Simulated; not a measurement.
MnAl12

Input

```
crystal:
  lattice:
    - [-3.70208261, 3.70208261, 3.70208261]
    - [3.70208261, -3.70208261, 3.70208261]
    - [3.70208261, 3.70208261, -3.70208261]
  atoms:
    - { symbol: Mn, position: [0.0, 0.0, 0.0], spin: 0.86 }
    - { symbol: Al, position: [0.30488384, 0.11970564, 0.8148218] }
    - { symbol: Al, position: [0.69511616, 0.88029436, 0.1851782] }
    - { symbol: Al, position: [0.69511616, 0.50993797, 0.8148218] }
    - { symbol: Al, position: [0.30488384, 0.49006203, 0.1851782] }
    - { symbol: Al, position: [0.11970564, 0.8148218, 0.30488384] }
    - { symbol: Al, position: [0.88029436, 0.1851782, 0.69511616] }
    - { symbol: Al, position: [0.50993797, 0.8148218, 0.69511616] }
    - { symbol: Al, position: [0.49006203, 0.1851782, 0.30488384] }
    - { symbol: Al, position: [0.8148218, 0.30488384, 0.11970564] }
    - { symbol: Al, position: [0.1851782, 0.69511616, 0.88029436] }
    - { symbol: Al, position: [0.8148218, 0.69511616, 0.50993797] }
    - { symbol: Al, position: [0.1851782, 0.30488384, 0.49006203] }
basis:
  ecutwfc: 500
kpoints:
  mp_grid: { grid: [8, 8, 8] }
hamiltonian:
  xc: r2scan
scf:
  occupations: { method: gaussian, width: 0.1 }
output:
  forces: true
  stress: true
  eigenvalues: true
  populations: true
  write_density: true
  write_potential: true
  elf: true
  volumetric_format: npy
magnetization:
  spin_polarized: true
relax:
  adjacent_minimum: "off"
  f_tol: 0.01
  max_steps: 40
```

Command:

```sh
dft run input.yaml --threads 4 --pin off --max-ram 10240MiB --backend cpu --events-out ev --progress --plain --runs-dir out
```

Below, planes, directions and counts refer to the conventional cell (a = 7.40 Å, b = 7.40 Å, c = 7.40 Å, α = 90.00°, β = 90.00°, γ = 90.00°).

Space group Im-3; a cell that goes back to a database of computed crystals (as listed there, or changed since), not necessarily the ambient phase; spin-polarised.

These are results of DFT r2SCAN, scalar-relativistic, plane waves, PAW, not measurements.

In a PAW calculation such maps are meaningful between the atoms, not at the nuclei.

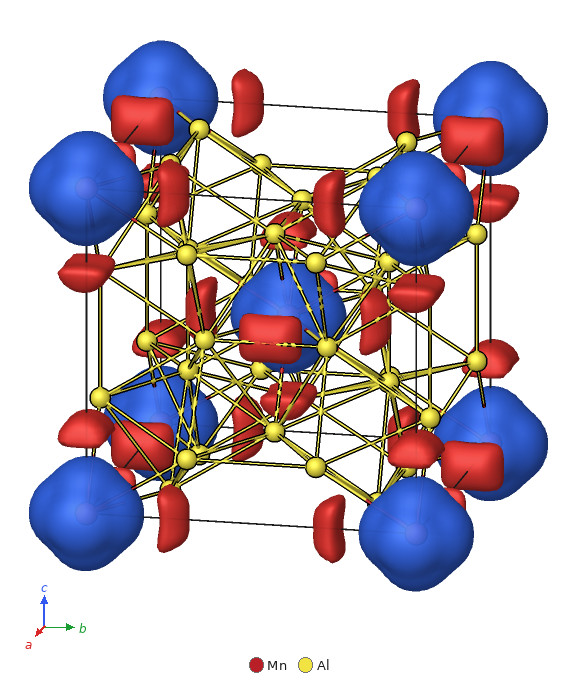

Figure 1. Isosurfaces of the spin density (up minus down) at +0.008 (blue) and −0.008 e/Å³ (red), seen slightly off an axis. Sticks mark near contacts.

> Describe the spin distribution.

The largest spin moments sit on Mn: +0.7 μB (×2) in one cell of 26 atoms: parallel main moments, as the calculation's own cell holds one site of this kind. The cell of the calculation (13 atoms) carries 0.3 μB of net spin moment.

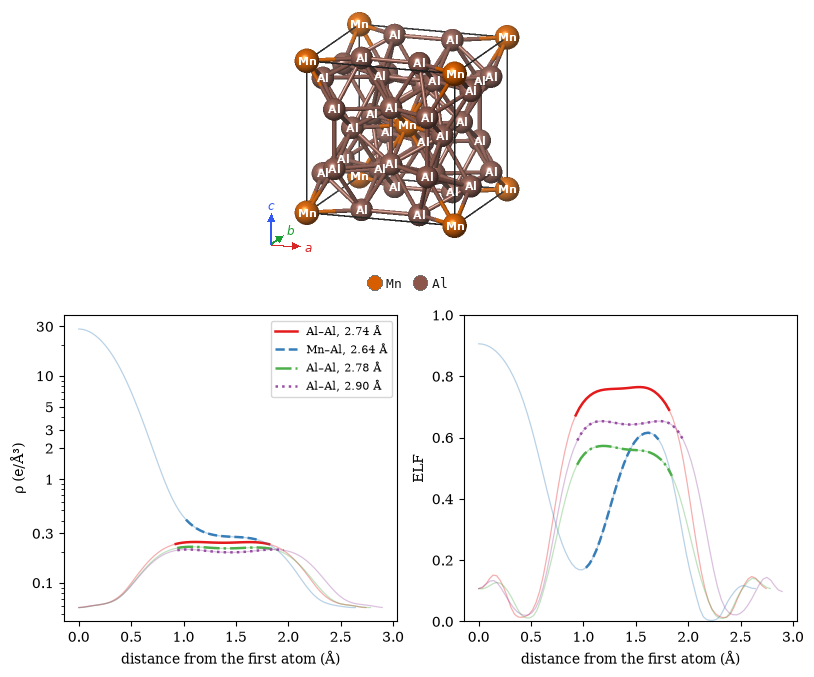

Figure 2. Valence charge density (pseudo) and ELF along straight lines between neighbouring atoms. Thin, pale parts lie inside the atomic spheres. The structure is drawn too.

> What can be read from the curves?

Al–Al (2.74 Å): ρ at the midpoint is about 0.24 e/Å³; the ELF peaks at about 0.75 between the atoms.
Mn–Al (2.64 Å): ρ at the midpoint is about 0.29 e/Å³; the ELF is about 0.45 at the midpoint.
Al–Al (2.78 Å): the density is about 0.22 e/Å³ at the midpoint; the ELF is about 0.55 at the midpoint.
Al–Al (2.90 Å): the density is about 0.2 e/Å³ at the midpoint; the ELF peaks at about 0.65 between the atoms.

> Metal or insulator at this level of theory?

It is gapless in this calculation (a metal or semimetal).

The r2SCAN relaxation behind this (13 atoms in its input) took 67 s of wall time on 4 threads of virtual AMD Turin (Zen 5), with a peak memory of 1.7 GiB. The host was shared, and the program was a development build.
